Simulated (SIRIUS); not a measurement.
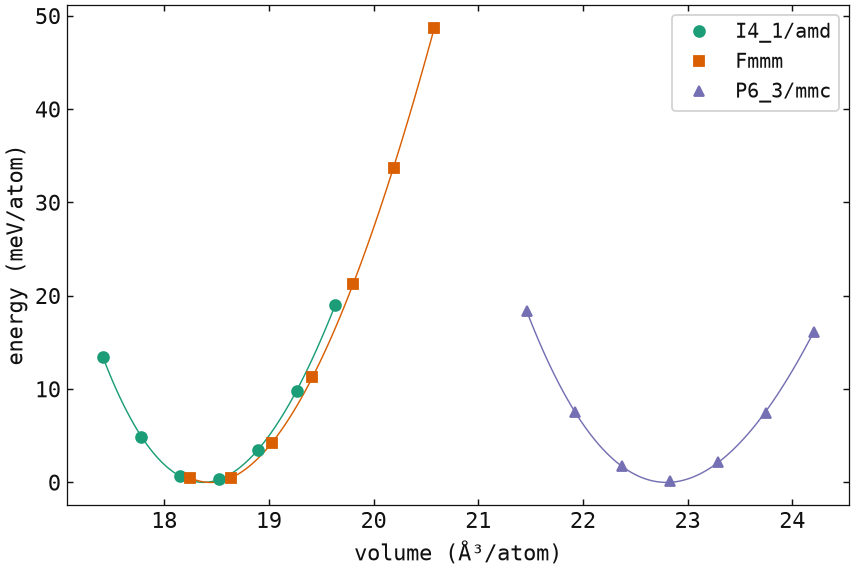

How it was computed, with SIRIUS 7.12.0: all-electron LAPW DFT, no spin polarisation; energies at scaled volumes of the given cell, shape and fractions fixed, counted from the fit's minimum, third-order Birch-Murnaghan fit. Level: PBEsol.

```tsv
setting	value
occupations	Fermi–Dirac
smearing width	0.05 eV
potentials	all electron FP LAPW
```

Figure. Energy against volume, with one curve for each structure, for Ge. Each energy curve has its own zero, so the curves don't rank the structures.

Settings that differ: I4_1/amd: k mesh 11×11×11; Fmmm: k mesh 7×7×7; P6_3/mmc: k mesh 8×8×4.

The fitted equilibrium volumes, smallest first, are I4_1/amd 18.372, Fmmm 18.442, P6_3/mmc 22.799 Å³/atom. The fitted bulk moduli, smallest first, are P6_3/mmc 66.9, Fmmm 77.3, I4_1/amd 78.7 GPa.

Limits of the calculation: the atomic fractions, and in a volume scan the shape, are frozen while scaling, which makes layered, chain and framework solids too stiff.

Time and hardware: 3 timed runs behind this (PBEsol equation of state; inputs of 2 to 4 atoms) needed 15 to 26 min of wall time each, on 1 to 2 threads of various Arm Neoverse and Intel Xeon processors. The hosts were shared with other jobs, which can slow a run.
